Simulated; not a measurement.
**A series of single points on HfS**

System: HfS (P-6m2, 2 atoms in the cell).
Method: Kohn-Sham DFT of a periodic cell, PBE0, built-in PAW, no spin polarisation.

The 6 runs differ only in the geometry, by an even scaling of the cell at fixed fractional positions. The structure derives from a Materials Project entry.

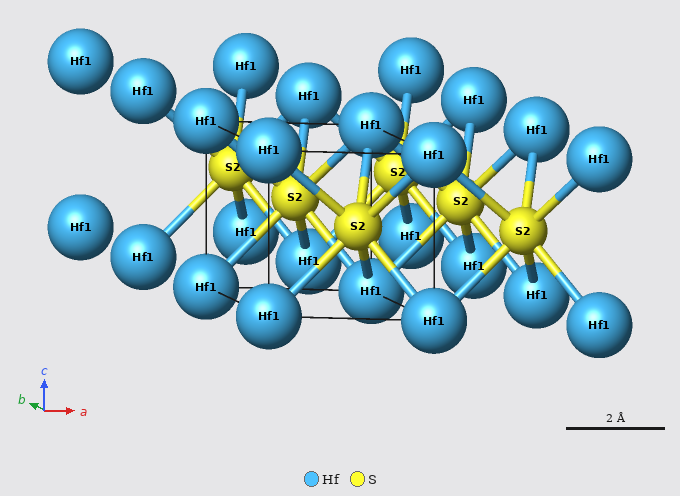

Figure 1. The structure of run 4 (ball-and-stick view of the cell of the calculation, repeated 2 × 3 × 1, seen slightly off an axis; atoms are numbered from 1 in the order of the input).

## Input of run 4
```yaml
crystal:
  lattice:
    - [3.4076151665, 0.0, 0.0]
    - [-1.7038075832, 2.9510813005, 0.0]
    - [0.0, 0.0, 3.4519467938]
  atoms:
    - { symbol: Hf, position: [0.0, 0.0, 0.0] }
    - { symbol: S, position: [0.6666666667, 0.3333333333, 0.5] }
hamiltonian:
  xc: pbe0
  pseudopotentials: { kind: paw }
kpoints:
  mp_grid: { grid: [4, 4, 4] }
scf:
  occupations: { method: fermi_dirac, width: 0.05 }
output:
  forces: true
  stress: true
  eigenvalues: true
```

Command:
```bash
dft run input.yaml --threads 2 --pin off --max-ram 5632MiB --backend cpu --events-out ev --progress --plain --runs-dir out
```

Lattice vectors (Å) and fractional positions of run 4:
```
   3.407615    0.000000    0.000000
  -1.703808    2.951081    0.000000
   0.000000    0.000000    3.451947
Hf  0.000000  0.000000  0.000000
S   0.666667  0.333333  0.500000
```

Run 3 differs from it as follows:
```diff
-    - [3.4076151665, 0.0, 0.0]
-    - [-1.7038075832, 2.9510813005, 0.0]
-    - [0.0, 0.0, 3.4519467938]
+    - [3.3851959966, 0.0, 0.0]
+    - [-1.6925979983, 2.9316657298, 0.0]
+    - [0.0, 0.0, 3.42923596]
```

## Results, with one run withheld

| run | volume per atom (Å³) | free energy per atom, from the lowest run given (meV) | pressure (GPa) |
| --- | --- | --- | --- |
| 1 | 15.995 | 36.99 | 12.28 |
| 2 | 16.336 | 15.56 | 7.97 |
| 3 | 17.016 | ? | ? |
| 4 | 17.357 | 0.00 | −2.54 |
| 5 | 17.697 | 8.45 | −5.37 |
| 6 | 18.037 | 22.61 | −7.92 |

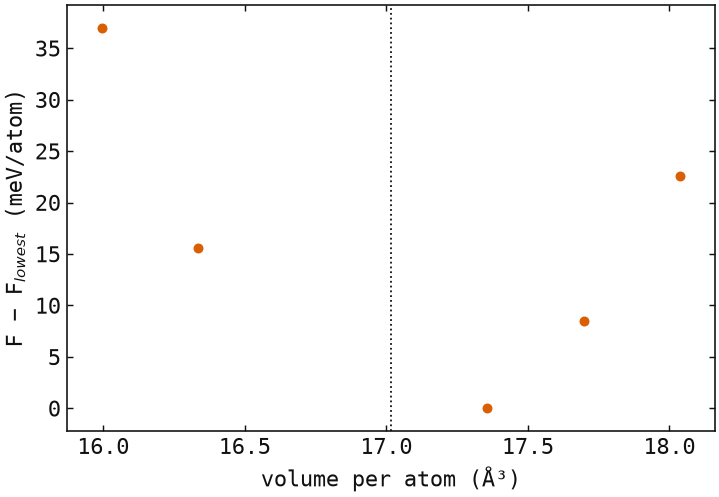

Figure 2. Free energy per atom of the runs given; the dotted line marks run 3.

Estimate the energy of run 3 from the others.

A cubic polynomial in V^(−2/3) (the Birch–Murnaghan form), fitted to the 5 runs given, misses them by under 0.01 meV per atom. With x = V^(−2/3) − 0.15093 Å⁻², it reads F = −2.2021 + 257.71 x + 8.5969e+05 x² + 4.375e+05 x³ (meV per atom). At run 3 it gives −2.10 meV per atom, and the run itself gives −2.12. The slope of the fit gives a pressure −dF/dV of 0.61 GPa there, and the run prints 0.60 GPa. The fit has its minimum at 17.080 Å³ per atom, where V d²F/dV² gives 163 GPa. Cell shape and fractional positions are held, so this is the stiffness under even scaling; the relaxed bulk modulus wasn't computed.

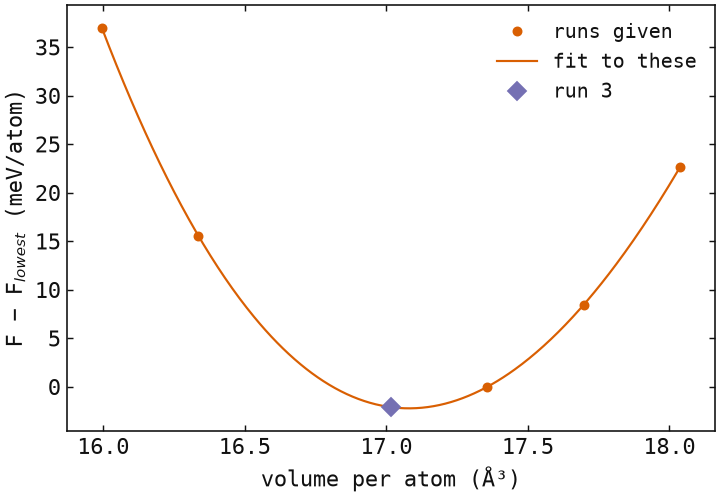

Figure 3. The fit and the withheld run.

## Output, shortened to warnings, some set-up lines, iterations and results (run 3)
```
Warning: output.stress: scf.convergence.dr2_threshold = 1e-7 eV (the SCF's general default) is looser than the 2e-10 eV advised for a printed stress (1e-10 eV for each atom of the cell: 2). What an SCF threshold leaves in a stress goes as its square root, and in the free energy as the threshold itself, and one threshold admits the most on a small cell: of the crystals measured, under no hybrid …
Warning: output.stress: scf.exx.energy_threshold = 1e-6 eV is looser than the 2e-8 eV advised for a stress under a hybrid functional (1e-8 eV for each atom of the cell: 2). Every SCF of the exchange loop can meet its threshold on dr2 while the loop round them stops early: no threshold on dr2 bounds what that leaves in the stress. Set scf.exx.energy_threshold to 2e-8 eV or tighter. The threshold …
Basis set: ecut = 420 eV, 671 PW (Γ), exchange–correlation on 48×48×48 points (8 copies of the dense FFT grid, shifted against one another)
Symmetry: 12 space group operations
k-points: 12 of 64 (time reversal used)
Initial density: superposition of atomic densities (neutral atoms: chi_scale 0, normalization atom), corrected by the library's trained network
[...]
SCF iter   1: F=—  HF=-16626.345386 eV  |F-HF|=—  |Δ(HF+E_count)|=         —  Δρ=5.52e-3  dr2=9.95e-3  ethr=1.77e-3  ⟨swp⟩=5.7  Hψ=943  notcnv=0
SCF iter   2: F=—  HF=-16626.343824 eV  |F-HF|=—  |Δ(HF+E_count)|=   1.56e-3  Δρ=2.34e-3  dr2=1.23e-3  ethr=3.11e-5  ⟨swp⟩=3.2  Hψ=578  notcnv=0
SCF iter   3: F=—  HF=-16626.344208 eV  |F-HF|=—  |Δ(HF+E_count)|=   3.84e-4  Δρ=7.24e-4  dr2=1.45e-4  ethr=3.86e-6  ⟨swp⟩=3.3  Hψ=497  notcnv=0
SCF iter   4: F=—  HF=-16626.344246 eV  |F-HF|=—  |Δ(HF+E_count)|=   3.82e-5  Δρ=2.52e-4  dr2=1.95e-5  ethr=4.53e-7  ⟨swp⟩=3.9  Hψ=607  notcnv=0
SCF iter   5: F=—  HF=-16626.344247 eV  |F-HF|=—  |Δ(HF+E_count)|=   5.92e-7  Δρ=6.47e-5  dr2=5.56e-7  ethr=1.77e-9  ⟨swp⟩=3.0  Hψ=1153  notcnv=0
[... 22 lines ...]
SCF iter   8: F=-16625.257211 eV  HF=-16625.257211 eV  |F-HF|=4.73e-11  |Δ(HF+E_count)|=   5.03e-9  Δρ=3.57e-7  dr2=1.07e-8  ethr=1.00e-12  ⟨swp⟩=4.8  Hψ=796  notcnv=0
SCF 3 converged in 8 iterations: F = -16625.257211 eV  dr2 = 1.07e-8
SCF iter   1: F=—  HF=-16625.257212 eV  |F-HF|=—  |Δ(HF+E_count)|=         —  Δρ=5.80e-6  dr2=5.89e-9  ethr=5.16e-9  ⟨swp⟩=4.6  Hψ=521  notcnv=0
SCF iter   2: F=-16625.257212 eV  HF=-16625.257212 eV  |F-HF|=1.56e-10  |Δ(HF+E_count)|=  6.04e-10  Δρ=1.46e-6  dr2=1.83e-9  ethr=1.33e-11  ⟨swp⟩=4.0  Hψ=689  notcnv=0
SCF 4 converged in 2 iterations: F = -16625.257212 eV  dr2 = 1.83e-9
  Residual-converged pass: ⟨swp⟩=2.2  Hψ=418  notcnv=0  max |occ|·‖R‖ = 2.4e-6 eV (tolerance 2.4e-6 eV)  dr2=1.83e-9  dr2_onsite=1.61e-10  max |Δocc| = 1.4e-13
hybrid outer 3: dexx = +6.820e-9 eV, tail = 4.28e-9 eV, Δε = 1.29e-4 eV (about 3.05e-5 eV left of the loop's levels), ΔF = 9.25e-18 eV/Å (tail 4.03e-4)
hybrid SCF converged: 3 outer / 20 inner (+8 warm-up), last move |dexx| = 6.82e-9 eV, tail = 4.28e-9 eV
Stability not checked: this state was not tested for a lower state beside it, because the functional holds exact exchange (a hybrid, or Hartree-Fock), whose exchange loop this test does not read (fock_operator; see scf.lower_state_search)
Free energy (F): -16625.257212 eV
Frozen-core exchange: fock
Harris-Foulkes:  -16625.257212 eV  (|F-HF|=1.56e-10)
Internal energy: -16625.255046 eV  (E = F + TS)
E sigma→0 (E₀):  -16625.256129 eV
Entropy (-TS):   -0.002166 eV (-1.083 meV/atom)
Fermi energy:    18.885903 eV
--- Per-component energies (eV) ---
  E_band       = -52.377291
  E_kinetic    = 529.898388
  E_local      = -5655.171925  (includes V_loc(G=0)·N_el)
  E_nonlocal   = -1231.253339
  E_hartree    = 2655.148909
  E_xc         = -305.622984
  E_vxc        = -273.700242  (∫ρ·V_xc dr)
  E_exx        = -139.976417  (= α·E_x^exact, valence–valence)
  E_paw        = -7464.554524  (= ΣΔE_a)
  E_vpaw       = 1547.504977  (= ΣTr[D̂ρ^β])
  E_aug_tail   = 0.000000  (compensation charges beyond the density's cutoff)
  E_ewald      = -5014.747851
  E_core_change = 1.024696  (= ΣΔE_core)
  E_smearing   = -0.002166  (= −TS)
  E_closure    = 0.000000  (closes the sum)
  Σ components = -16625.257212   (vs F -16625.257212, Δ=3.64e-12)
--- Forces (eV/Å), atoms counted from 1 ---
  atom   1  Hf     0.00000000     0.00000000     0.00000000
  atom   2  S     -0.00000000     0.00000000     0.00000000
  max |Σ_I F_I| component: 1.36e-16 eV/Å
--- Stress (GPa, compression-positive) ---
        1.069567      -0.000000      -0.000000
        0.000000       1.069567      -0.000000
       -0.000000      -0.000000      -0.329103
  P = ⅓ Tr σ = 0.6033 GPa (6.033 kbar)
```

Warnings of the run: the exchange loop's threshold is looser than advised for the stress; the SCF threshold is looser than advised for the printed stress. Spin–orbit coupling is left out, which matters for Hf. The k-point mesh may be coarse for a cell of this size, so the results may not be converged.

Cost: 6 timed runs behind this (PBE0 single point; inputs of 2 atoms) took 62 to 71 s of wall time each (median 65 s), on 2 threads of Intel Xeon at 2.5 GHz (Skylake/Cascade Lake). The hosts were shared, so the times are rough. The program was a development build.
